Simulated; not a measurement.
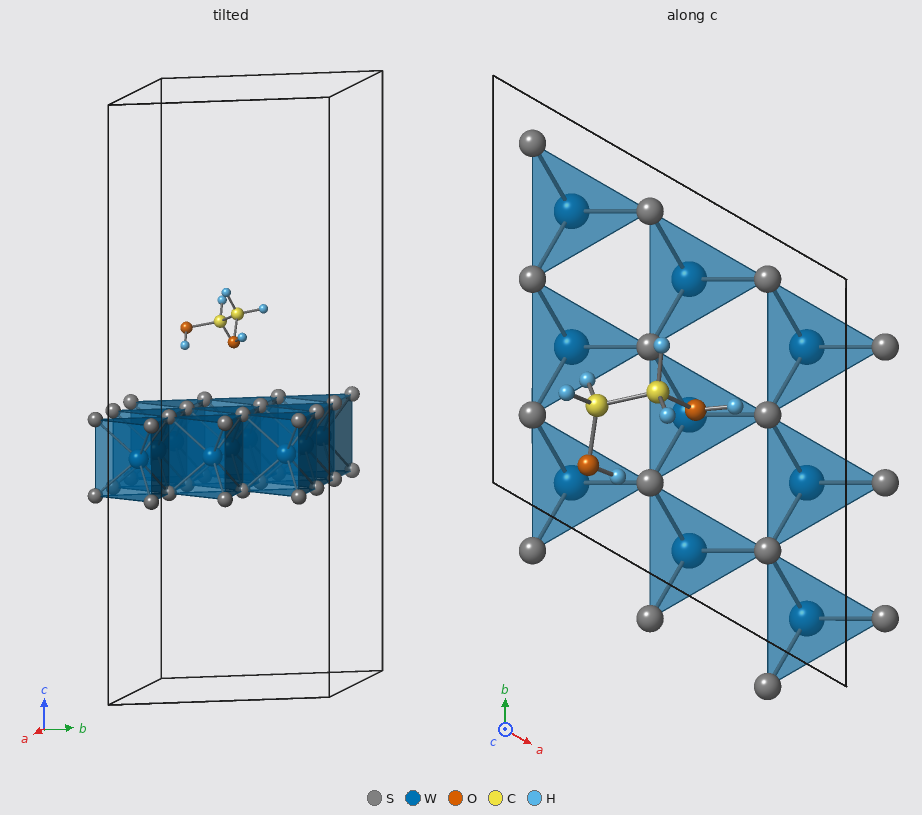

A polyhedral rendering, viewed slightly off an axis and along the c axis. Atoms at the boundary of the simulation cell (the box) are drawn once for each face, edge or corner they touch. Some atoms of the next cells are drawn as well. Cell: a = 9.472 Å, b = 9.472 Å, c = 24.792 Å, α = 90.00°, β = 90.00°, γ = 120.00°.

Caption:

- The compound is H$_{6}$W$_{9}$C$_{2}$S$_{18}$O$_{2}$.
- Content of the cell: 6 H, 9 W, 2 C, 18 S, 2 O (Z = 1).
- The polyhedra are WS6 trigonal prisms; they share edges.
- Each S atom is coordinated by three W in a trigonal pyramidal arrangement at about 2.4 Å. Around each W lie six S in a trigonal prismatic arrangement at about 2.4 Å. O is coordinated by one C and one H in a bent arrangement (about 1.4 Å to C, 1.0 Å to H). C sits among two H, one O and one C in a distorted tetrahedral arrangement (about 1.1 Å to H, 1.4 Å to O, 1.5 Å to C). Some metal-metal contacts may not be counted.

Its origin is a structure based on an entry of the Crystallography Open Database, from which, or from its relaxed cell, a slab was cut and an adsorbate added. Earlier steps of the study, as a rule a relaxation of our own, may have changed the cell and positions, so they can lie some per cent off the listed ones. The program was used for an electronic-structure calculation on it.

Time and hardware: the PBE+D3(BJ) single point behind this (37 atoms in its input) took 23 s (wall time) on 4 threads of Intel Xeon 6975P-C (Granite Rapids), with a peak memory of 5.9 GiB. The command was `dft run input.yaml --threads 4 --pin off --max-ram 10240MiB --backend cpu --events-out ev --progress --plain --runs-dir out`. The host was shared, so the time is rough. The program was a development build.
